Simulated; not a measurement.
MgS

```
S Mg
1.0
     4.03462    0.00000    0.00000
    -2.01731    3.49409    0.00000
     0.00000    0.00000    6.43229
S Mg
2 2
Cartesian
  2.0173 1.1647 5.6555
  0.0000 2.3294 2.4394
  0.0000 2.3294 6.4050
  2.0173 1.1647 3.1888
```

Space group P6₃mc; a cell that goes back to a database of computed crystals (as listed there, or changed since), not necessarily the ambient phase.

Theory: Kohn-Sham DFT of a periodic cell, HSE06 form with a typed share of exact exchange, built-in PAW.

Q: What can the converged valence pseudo-density and electron localisation function tell about the bonding?

A: Mg–S (2.47 Å): the density is about 0.36 e/Å³ at the midpoint; the ELF peaks at about 0.90 in the valence shell of S, 0.9 Å from its nucleus, and falls to about 0.05 next to Mg; a closed-shell, largely ionic contact.

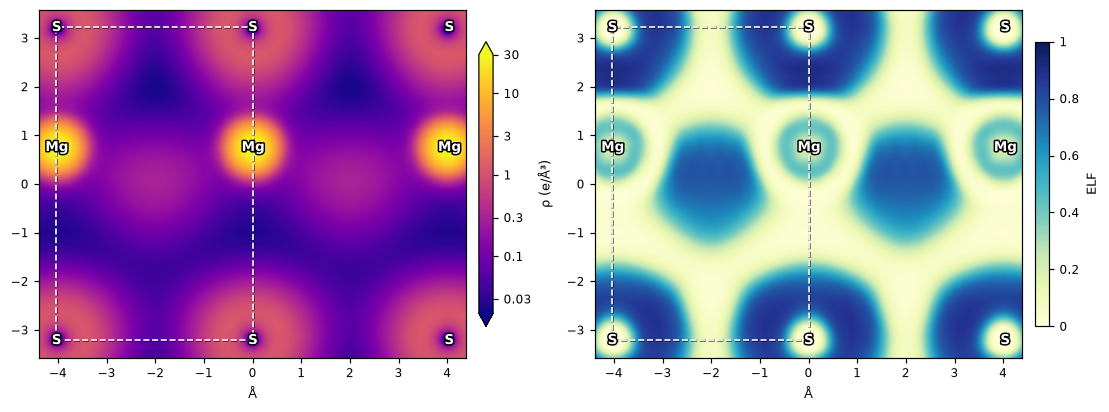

Computed valence pseudo-density and electron localisation function on the (010) plane of the conventional cell, in this order. 

Core electrons are frozen (PAW), and the valence fields are smoothed inside the atomic spheres.

Time and hardware: a run of the calculation behind this (4 atoms in its input) took 4.1 s on 2 threads of AMD EPYC 9R45 (Zen 5), with a peak memory of 0.8 GiB. Command: `dft run input.yaml --threads 2 --pin off --max-ram 5632MiB --backend cpu --events-out ev --progress --plain --runs-dir out`. The host was shared with other jobs. The program was a development build.
